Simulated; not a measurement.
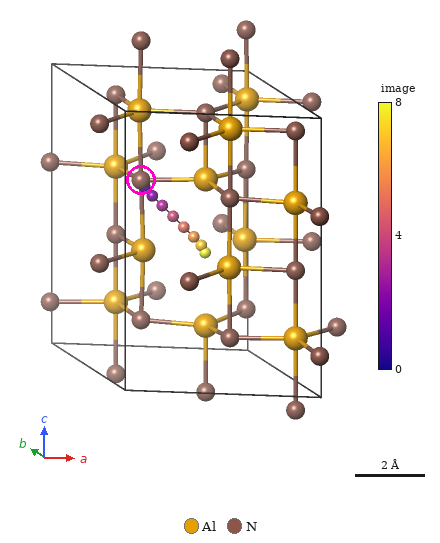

A nudged-elastic-band calculation for a defect cell of composition Al₁₂N₁₁ with an N vacancy (23 atoms in the cell). Images are numbered from 0 (start) to 8 (end). The start is drawn whole; smaller spheres mark the moving atoms (N) in the later images, joined by lines and coloured by the number of the image. A ball-and-stick model of the simulation cell (origin moved), seen slightly off an axis. The moving atom is ringed, with any periodic copies. Bonds to atoms that aren't drawn are left out.

The calculation used DFT PBE, scalar-relativistic, plane waves, PAW. Set-up: plane-wave cutoff 420 eV; k-point mesh 6 × 6 × 2; Gaussian smearing 0.05 eV; 7 movable images; climbing image from the first iteration; force threshold 0.05 eV/Å; iteration limit 60.

What moves, how far, and at what cost in energy?

Answer. It is a vacancy jump: a nearby atom moves into the empty site and leaves its own site empty. An N atom travels furthest, 2.81 Å from end to end, along [3 0 −2], on a straight line. At the highest image its nearest neighbour (Al) is 1.77 Å away, against 1.90 Å at the start, and the surrounding atoms stand up to 0.40 Å off the mean of their end positions. The barrier is about 3.10 eV in both directions, with image 4 at the top; the ends have the same energy. The band is converged.

Limits of the set-up: the cell has an odd number of electrons but was run without spin polarisation; the k-point mesh may be coarse for a cell with partly filled bands; the periodic images lie only 5.7 Å apart, so the values are limited by the cell's size.

Cost: 9.4 min on 4 threads of Intel(R) Xeon(R) Platinum 8375C CPU @ 2.90GHz (Ice Lake), with other jobs on the host, peak memory 2.8 GiB.
